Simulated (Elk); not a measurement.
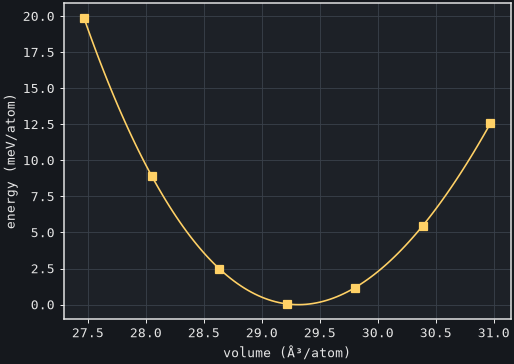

The picture above shows the energy against volume for InTe, space group Fm-3m (No. 225).

Cell as given: a = 4.356 Å, b = 4.356 Å, c = 4.356 Å, α = 60.00°, β = 60.00°, γ = 60.00°; 2 atoms.

How it was computed, with Elk 11.2.3 (patched build): all-electron LAPW DFT, no spin polarisation; energies at scaled volumes of the given cell, shape and fractions fixed, counted from the fit's minimum, third-order Birch-Murnaghan fit. Level: PBEsol.

- k mesh: 8×8×8
- occupations: Fermi–Dirac
- smearing width: 0.05 eV
- potentials: APW+lo converged
- program settings: rgkmax 10

Give the fitted equation-of-state parameters.

Answer. A third-order Birch–Murnaghan fit gives V0 = 29.32 Å³/atom, B0 = 48 GPa and B′ = 5.0.

The computed values:

| volume (Å³/atom) | energy (meV/atom) |
| --- | --- |
| 27.46 | 19.88 |
| 28.05 | 8.92 |
| 28.63 | 2.47 |
| 29.22 | 0.07 |
| 29.80 | 1.16 |
| 30.39 | 5.47 |
| 30.97 | 12.57 |

Cost: the PBEsol single point behind this (2 atoms in its input) needed 1.7 min (wall time) on 4 threads of AMD EPYC 9R45 (Zen 5). The command was `OMP_NUM_THREADS=4 elk`. The host was shared with other jobs.
